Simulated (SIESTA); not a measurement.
# Energy of NaH along an even scaling of the cell

System: NaH (Fm-3m, 2 atoms in the cell).
Method: Kohn-Sham DFT of a periodic cell, PBE, PseudoDojo 0.4 standard, converted to PSML, no spin polarisation (SIESTA 5.4.2).

The 7 runs differ only in the geometry, by an even scaling of the cell at fixed fractional positions. The structure derives from an entry of the Crystallography Open Database.

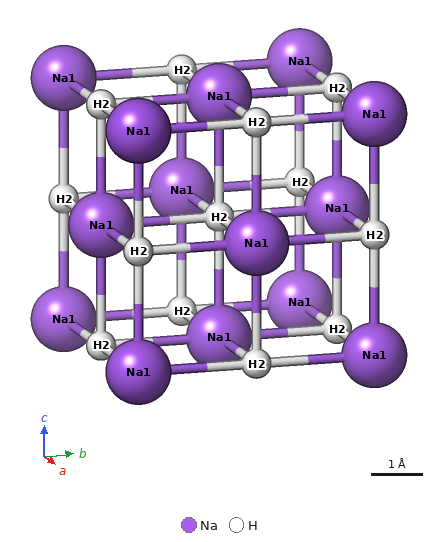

Figure 1. The structure of run 4 (ball-and-stick view of the cell 4 times as large as that of the calculation, set on its symmetry axes, seen slightly off an axis; atoms are numbered from 1 in the order of the input).

## Input of run 4
```
SystemName                      NaH
SystemLabel                     NaH
NumberOfSpecies                 2
NumberOfAtoms                   2
%block ChemicalSpeciesLabel
  1  11 Na
  2   1 H
%endblock ChemicalSpeciesLabel

LatticeConstant                 1.0 Ang
%block LatticeVectors
     0.0000000000     2.4400000000     2.4400000000
     2.4400000000     0.0000000000     2.4400000000
     2.4400000000     2.4400000000     0.0000000000
%endblock LatticeVectors
AtomicCoordinatesFormat         Ang
%block AtomicCoordinatesAndAtomicSpecies
     0.0000000000     0.0000000000     0.0000000000  1
     2.4400000000     2.4400000000     2.4400000000  2
%endblock AtomicCoordinatesAndAtomicSpecies

%block kgrid.MonkhorstPack
    9   0   0  0.0
    0   9   0  0.0
    0   0   9  0.0
%endblock kgrid.MonkhorstPack
XC.Functional                   GGA
XC.Authors                      PBE
PAO.BasisSize                   DZP
PAO.EnergyShift                 0.002 Ry
Mesh.Cutoff                     800 Ry
OccupationFunction              FD
ElectronicTemperature           0.05 eV
MaxSCFIterations                120
SCF.MustConverge                false
SCF.Mixer.Method                Pulay
SCF.Mixer.Weight                0.25
SCF.Mixer.History               8
SCF.DM.Tolerance                5.0e-05
SCF.H.Tolerance                 1.0e-03 eV
WriteForces                     true
Charge.Mulliken                 end
%block PAO.Basis
  Na 4
  n=2 0 1
    3.027
  n=3 0 2
    9.500 0.000
  n=2 1 1
    3.590
  n=3 1 1
    9.500
%endblock PAO.Basis
```

Command:
```bash
siesta < NaH.fdf > NaH.out 2>&1
```

Run 6 differs from it as follows:
```diff
-     0.0000000000     2.4400000000     2.4400000000
-     2.4400000000     0.0000000000     2.4400000000
-     2.4400000000     2.4400000000     0.0000000000
+     0.0000000000     2.4721089453     2.4721089453
+     2.4721089453     0.0000000000     2.4721089453
+     2.4721089453     2.4721089453     0.0000000000
-     2.4400000000     2.4400000000     2.4400000000  2
+     2.4721089453     2.4721089453     2.4721089453  2
```

## Results, with one run withheld

| run | volume per atom (Å³) | free energy per atom, from the lowest run given (meV) | pressure (GPa) | gap on the mesh (eV) |
| --- | --- | --- | --- | --- |
| 1 | 13.655 | 2.26 | 1.19 | 4.17 |
| 2 | 13.946 | 0.64 | 0.62 | 4.14 |
| 3 | 14.236 | 0.00 | 0.09 | 4.12 |
| 4 | 14.527 | 0.26 | −0.37 | 4.10 |
| 5 | 14.817 | 1.44 | −0.80 | 4.08 |
| 6 | 15.108 | ? | ? | ? |
| 7 | 15.398 | 5.76 | −1.55 | 4.05 |

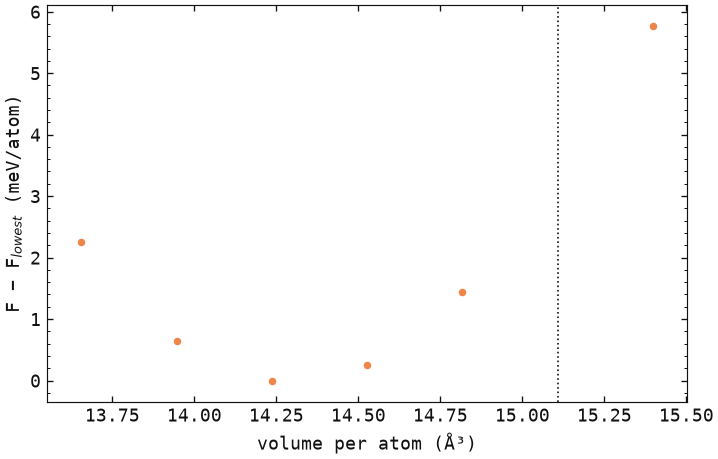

Figure 2. Free energy per atom of the runs given; the dotted line marks run 6.

What should run 6 give?

A cubic polynomial in V^(−2/3) (the Birch–Murnaghan form), fitted to the 6 runs given, misses them by at most 0.04 meV per atom. With x = V^(−2/3) − 0.16886 Å⁻², it reads F = 0.07561 − 171.44 x + 84378 x² + 1.2165e+05 x³ (meV per atom). At run 6 it gives 3.26 meV per atom, and the run itself gives 3.26. The slope of the fit gives a pressure −dF/dV of −1.21 GPa there, and the run prints −1.20 GPa. The fit has its minimum at 14.283 Å³ per atom, where V d²F/dV² gives 24.4 GPa: the bulk modulus at this level, since symmetry fixes the shape and the positions. The gap on the mesh goes, without turning, from 4.17 eV in run 1 to 4.05 eV in run 7; run 6 has 4.07 eV. These are gaps of this functional on this mesh, which can miss the band edges; they aren't the measured gap.

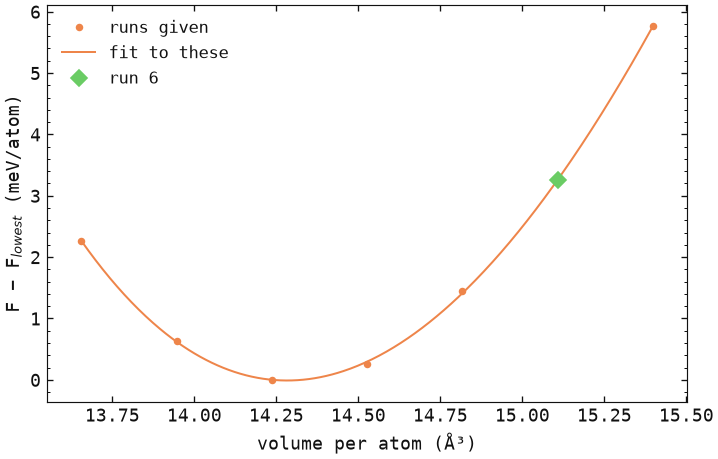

Figure 3. The fit and the withheld run.

## Some lines of the output (run 6)
```
[...]
outcell: Cell volume (Ang**3)        :     30.2157
stepf: Fermi-Dirac step function
siesta: Etot    =     -1259.739882
siesta: FreeEng =     -1259.739882
        iscf     Eharris(eV)        E_KS(eV)     FreeEng(eV)     dDmax    Ef(eV) dHmax(eV)
siesta: E_KS(eV) =            -1260.0098
siesta: E_KS - E_eggbox =     -1260.0098
siesta: Etot    =     -1260.009804
siesta: FreeEng =     -1260.009804
siesta:         Fermi =      -3.992609
siesta: Cell volume =         30.215711 Ang**3
    Orbital volume contribution        =           2.118765 eV
```

Notes: Points of doubt noted for this run: mulliken charges of long orbitals. With a small basis of atomic orbitals these values can differ much from converged plane-wave results.

Cost: 7 timed runs behind this (PBE single point; inputs of 2 atoms) needed 14 to 16 s of wall time each (median 15 s), on one thread of Arm Neoverse V2. Launch command of the longest: `siesta NaH.fdf > NaH.out 2>&1`. The hosts were shared with other jobs, which can slow a run.
